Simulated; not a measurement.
Rb2Te: several calculations on one system

**1. Relaxation**

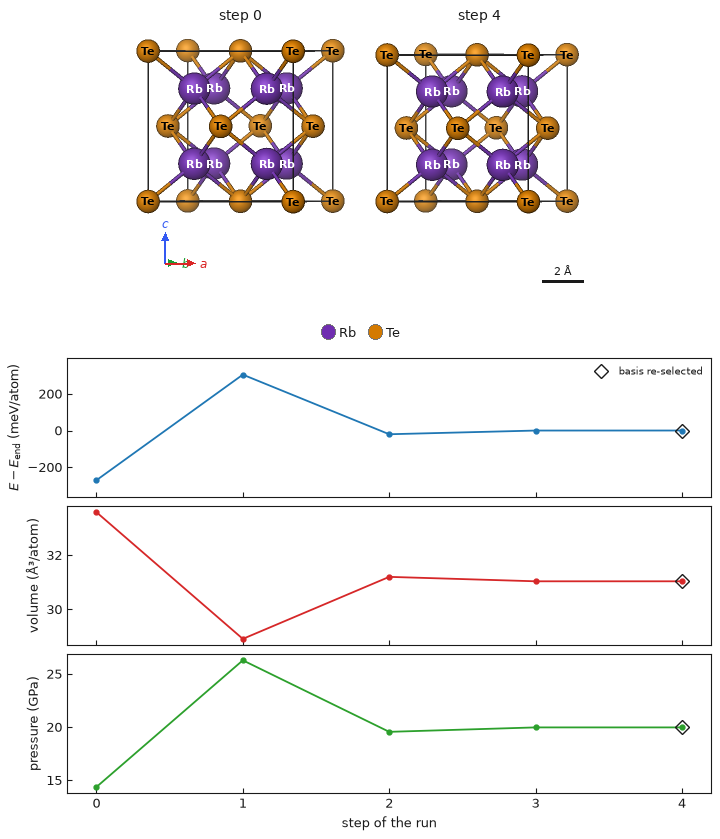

First and last geometry of a relaxation of solid Rb2Te (set up in Fm-3m), with the history of the run. The picture is a ball-and-stick view of the conventional cell (4 times the calculation's cell), seen from a free direction. Lengths and directions refer to the drawn axes.

Case: relaxed at 20 GPa.

Level of theory: DFT PBE, scalar-relativistic, plane waves, PAW. (plane-wave cutoff 420 eV; k-point mesh 6 × 6 × 6; occupations gaussian; smearing width 0.02 eV; target pressure 20 GPa; no spin polarisation; cell and atoms relaxed; force threshold 0.008 eV/Å; at most 50 steps)

**What do the curves and the structures tell?**

It converged. Over 3 accepted moves (4 points after the start) the energy rises by 271 meV per atom. With the target pressure of 20 GPa, the enthalpy E + pV changes by −47.5 meV per atom. All forces vanish by symmetry, so only the cell relaxes. Pressure: 14.36 GPa at the start and 19.97 GPa at the end. At 1 point the geometry stayed and the basis and grid were re-selected for the new cell (energy shift of 0.1 meV per atom at most each time). No atom moves by more than 0.005 Å relative to the cell. The drawn cell changes as follows: a = b = c 7.387 → 7.195 Å (−2.6 %); the volume changes by −7.6 %. Near-neighbour distances that change, for instance: Rb–Rb 3.693 → 3.597 Å, Rb–Te 3.198 → 3.115 Å. The space group stays Fm-3m (No. 225).

```
step  E − E(0), meV/atom  pressure, GPa  volume, Å³/atom                      note
   0                0.00          14.36           33.585                          
   1              575.48          26.28           28.909                          
   2              250.59          19.55           31.198                          
   3              270.76          19.97           31.035                          
   4              270.89          19.97           31.035  same geometry, new basis
```

**2. Relaxation**

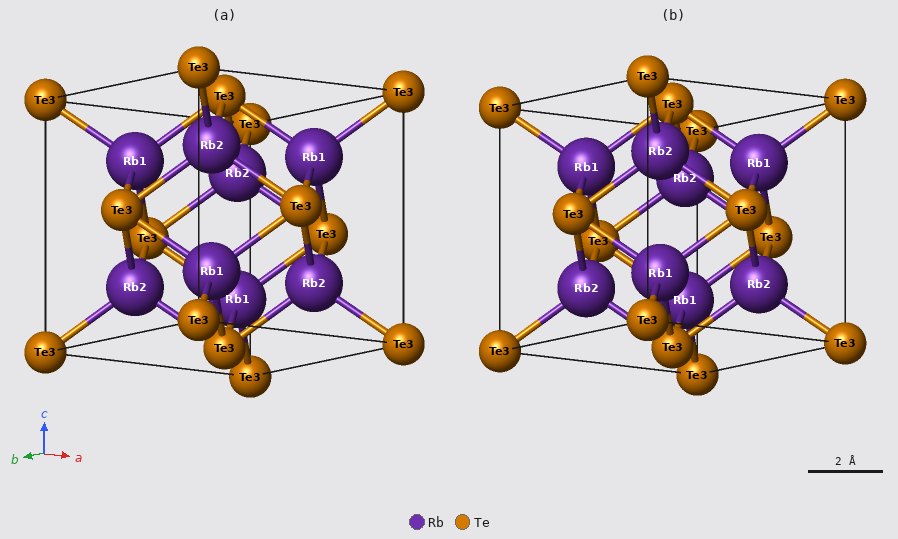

The structure of solid Rb2Te (set up in Fm-3m) before (left) and after (right) a relaxation, at one scale.

Style: ball-and-stick. Shown: the conventional cell (4 times the calculation's cell), from a free direction. Lengths and directions refer to the drawn axes.

Case: relaxed at 40 GPa.

Method: DFT PBE, scalar-relativistic, plane waves, PAW.

Input file:
```yaml
crystal:
  lattice:
    - [0.0, 3.5026560193, 3.5026560193]
    - [3.5026560193, 0.0, 3.5026560193]
    - [3.5026560193, 3.5026560193, 0.0]
  atoms:
    - { symbol: Rb, position: [0.25, 0.25, 0.25] }
    - { symbol: Rb, position: [0.75, 0.75, 0.75] }
    - { symbol: Te, position: [0.0, 0.0, 0.0] }
basis:
  ecutwfc: 420
kpoints:
  mp_grid: { grid: [8, 8, 8] }
hamiltonian:
  xc: pbe
scf:
  occupations: { method: gaussian, width: 0.02 }
output:
  forces: true
  stress: true
  eigenvalues: true
relax:
  adjacent_minimum: "off"
  f_tol: 0.008
  max_steps: 50
  cell: { stress_tol: 0.08, p_target: 40.0 }
```

Command:
```bash
dft run input.yaml --threads 1 --pin off --max-ram 1331MiB --backend cpu --events-out ev --progress --plain --runs-dir out
```

### Summarise the run.

Over 3 accepted moves (4 points after the start) the energy rises by 1.828 eV per cell of the calculation. With the target pressure of 40 GPa, the enthalpy E + pV changes by −0.378 eV per cell of the calculation. All forces vanish by symmetry, so only the cell relaxes. Pressure: 27.18 GPa at the start and 39.98 GPa at the end. The SCF was repeated once at an unchanged geometry on a basis and grid sized afresh for the cell, which shifted the energy by 0.6 meV per cell of the calculation at most. No atom moves by more than 0.005 Å relative to the cell. The drawn cell changes as follows: a = b = c 7.005 → 6.756 Å (−3.6 %); the volume changes by −10.3 %. Near-neighbour distances that change, for instance: Rb1–Rb2 3.503 → 3.378 Å, Rb1–Te3 3.033 → 2.926 Å. The space group stays Fm-3m (No. 225).

**3. Series**

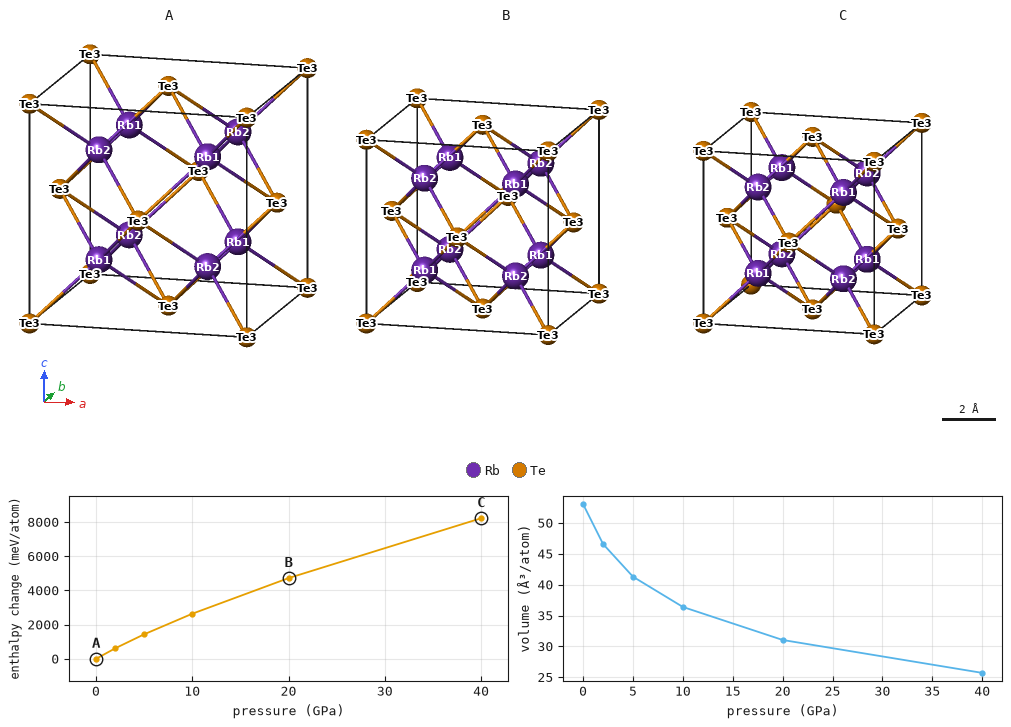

Members of a series of calculations on crystalline Rb$_{2}$Te (set up in Fm-3m), marked on the first curve. Style: ball-and-stick. Shown: the conventional cell (4 times the calculation's cell), slightly off an axis. Lengths and directions refer to the drawn axes.

Theory: DFT PBE, scalar-relativistic, plane waves, PAW. (plane-wave cutoff 420 eV; occupations gaussian; smearing width 0.02 eV; no spin polarisation) The k-mesh is chosen for each cell (6×6×6, 8×8×8).

How does the crystal respond to pressure?

The structure is relaxed at several pressures. A (pressure 0.0 GPa): enthalpy change 0.0 meV/atom, volume 53.04 Å³ per atom. B (pressure 20.0 GPa): enthalpy change 4723 meV/atom, volume 31.03 Å³ per atom. C (pressure 40.0 GPa): enthalpy change 8224 meV/atom, volume 25.70 Å³ per atom. The rest compares A with C. Cell: a = b = c 8.602 → 6.756 Å (−21.5 %). Volume −51.5 %. Some distances before and after: Rb–Te 3.725 → 2.926 Å.

Timing: 5 of the runs behind this (inputs of 3 atoms) took 11 to 19 s of wall time each (median 12 s), on one thread (processor not recorded). The program was a development build.
